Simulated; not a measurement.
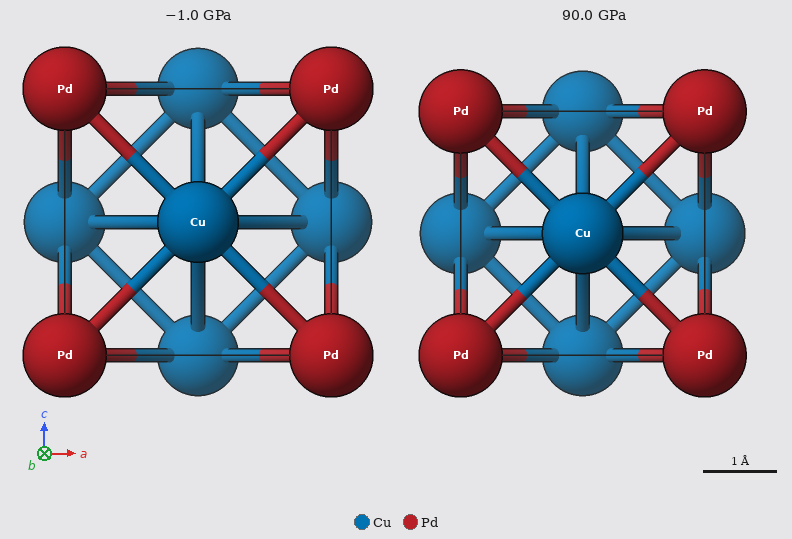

Crystalline Cu3Pd (set up in Pm-3m), relaxed (cell and atoms) at several target pressures. The picture shows the first and the last member. The picture is a ball-and-stick view of the cell of the calculation, seen along the b axis.

Computed with an electronic-structure code: DFT PBEsol, scalar-relativistic, plane waves, PAW. Set-up: plane-wave cutoff 420 eV; k-point mesh 12 × 12 × 12; occupations gaussian; smearing width 0.1 eV; no spin polarisation; cell and atoms relaxed; force threshold 0.008 eV/Å.

```tsv
pressure (GPa)	volume (Å³/atom)	a (Å)
−1.0	12.266	3.661
0.0	12.196	3.654
1.0	12.129	3.647
4.0	?	?
12.0	11.507	3.584
25.0	10.959	3.526
50.0	10.200	3.443
90.0	9.388	3.349
```

One row is withheld. What does the calculation give there?

Answer. Murnaghan's form V = V₀(1 + B′P/B₀)^(−1/B′), with V₀ = 12.196 Å³ from the row at zero pressure, fits the other rows with B₀ = 183 GPa and B′ = 4.43 (largest miss 0.007 Å³). At 4.0 GPa it gives 12.196 × (1 + 4.43 × 4.0/183)^(−1/4.43) = 11.944 Å³ per atom. The calculation gives 11.935 Å³/atom (a = 3.628 Å). The estimate is 0.009 Å³/atom too high. From the first member to the last: Cu–Pd 2.589 → 2.368 Å, Cu–Cu 2.589 → 2.368 Å.

The whole series:

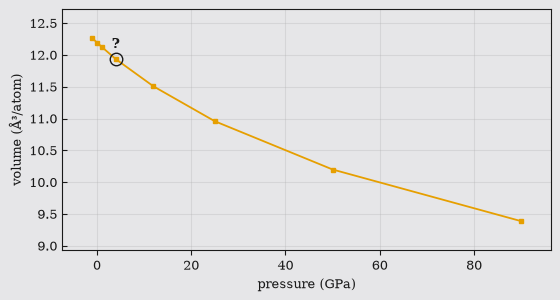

Whether another phase lies lower wasn't checked.

Run times: 8 of the runs behind this (inputs of 4 atoms) took 22 to 43 s of wall time each (median 37 s), on one thread of Arm Neoverse V1 or Arm Neoverse V2. Of these: PBEsol cell relaxation, 41 s. Launch command of the longest: `dft run input.yaml --threads 1 --pin off --max-ram 2560MiB --backend cpu --events-out ev --progress --plain --runs-dir out`. The hosts were shared, and the program was a development build.
